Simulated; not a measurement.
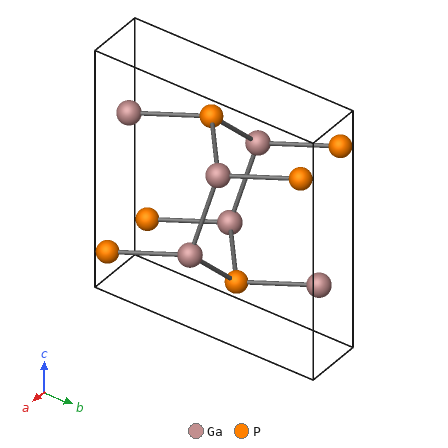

System: GaP, space group R-3m (No. 166). The picture shows the cell.

Structure:
```
CELL_PARAMETERS angstrom
-1.94228 3.36413 0.00000
-5.82685 -3.36413 0.00000
1.94228 1.12138 6.43505
ATOMIC_POSITIONS crystal
Ga 0.50000 0.93558 0.30675
Ga 0.00000 0.43558 0.30675
Ga 0.50000 0.06442 0.69325
Ga 0.00000 0.56442 0.69325
P 0.50000 0.55751 0.17252
P 0.00000 0.05751 0.17252
P 0.50000 0.44249 0.82748
P 0.00000 0.94249 0.82748
```

Displacement pattern for amplitude 1 (x, y, z for each atom, in the order of the cell):
```
atom      x      y     z
 Ga1  -0.71  -0.71  0.00
 Ga2  -0.71  -0.71  0.00
 Ga3   0.71   0.71  0.00
 Ga4   0.71   0.71  0.00
  P5  -0.61  -0.61  0.00
  P6  -0.61  -0.61  0.00
  P7   0.61   0.61  0.00
  P8   0.61   0.61  0.00
```

Computed with an electronic-structure code: a normal mode of the cell frozen into a crystal at growing amplitude, by plane-wave density functional theory with PAW datasets, free energies less that of the undisturbed cell, pressure positive in compression; scalar-relativistic. Level: PBE, no spin polarisation.

- wave cutoff: 420 eV
- k mesh: 8×4×4
- occupations: Gaussian
- smearing width: 0.05 eV
- k shift: (0, 0, 0) (mesh steps)
- start: relaxed

Predict the energy change, force along the mode, pressure and gap on the k mesh against mode amplitude. The mode amplitude takes the values −0.120, −0.090, −0.060, −0.030, 0.000, 0.030, 0.060, 0.090, 0.105, 0.120 Å.

The energy rises on both sides of the starting structure, which is therefore the lowest of these points. The energy change is 53.7 meV/cell at mode amplitude −0.120 Å and 51.9 meV/cell at 0.120 Å; the lowest computed point is at mode amplitude 0.000 Å (0.0 meV/cell). The force along the mode falls from 0.93 eV/Å at mode amplitude −0.120 Å to −0.87 eV/Å at 0.120 Å, and changes sign near 0.000 Å. The pressure goes from −0.168 GPa at mode amplitude −0.120 Å to −0.171 GPa at 0.120 Å, not monotonically, with a high of −0.010 GPa at 0.000 Å.

| mode amplitude, largest move (Å) | energy change (meV/cell) | force along the mode (eV/Å) | pressure (GPa) | gap on the k mesh (eV) |
| --- | --- | --- | --- | --- |
| −0.120 | 53.7 | 0.93 | −0.168 | 0.610 |
| −0.090 | 29.7 | 0.68 | −0.101 | 0.661 |
| −0.060 | 13.0 | 0.44 | −0.051 | 0.710 |
| −0.030 | 3.2 | 0.22 | −0.020 | 0.758 |
| 0.000 | 0.0 | 0.00 | −0.010 | 0.804 |
| 0.030 | 3.3 | −0.22 | −0.020 | 0.744 |
| 0.060 | 13.0 | −0.43 | −0.051 | 0.684 |
| 0.090 | 29.2 | −0.65 | −0.102 | 0.622 |
| 0.105 | 39.7 | −0.76 | −0.134 | 0.591 |
| 0.120 | 51.9 | −0.87 | −0.171 | 0.559 |

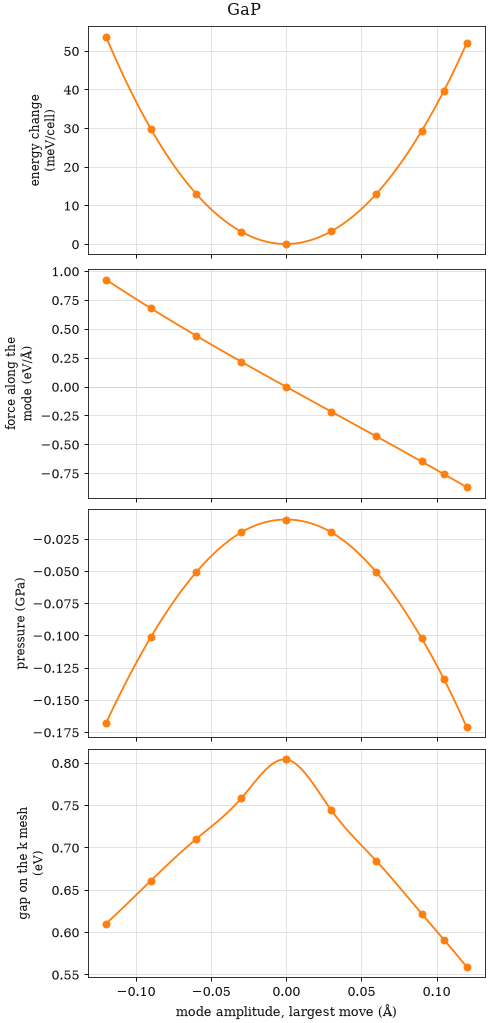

Time and hardware: 10 of the runs behind this (PBE single point; inputs of 8 atoms) took 21 to 30 s of wall time each (median 23 s), on 2 threads of Intel Xeon Platinum 8259CL (Skylake/Cascade Lake). Launch command: `dft run input.yaml --threads 2 --pin off --max-ram 5120MiB --backend cpu --events-out ev --progress --plain --runs-dir out`. The hosts were shared with other jobs. The program was a development build.
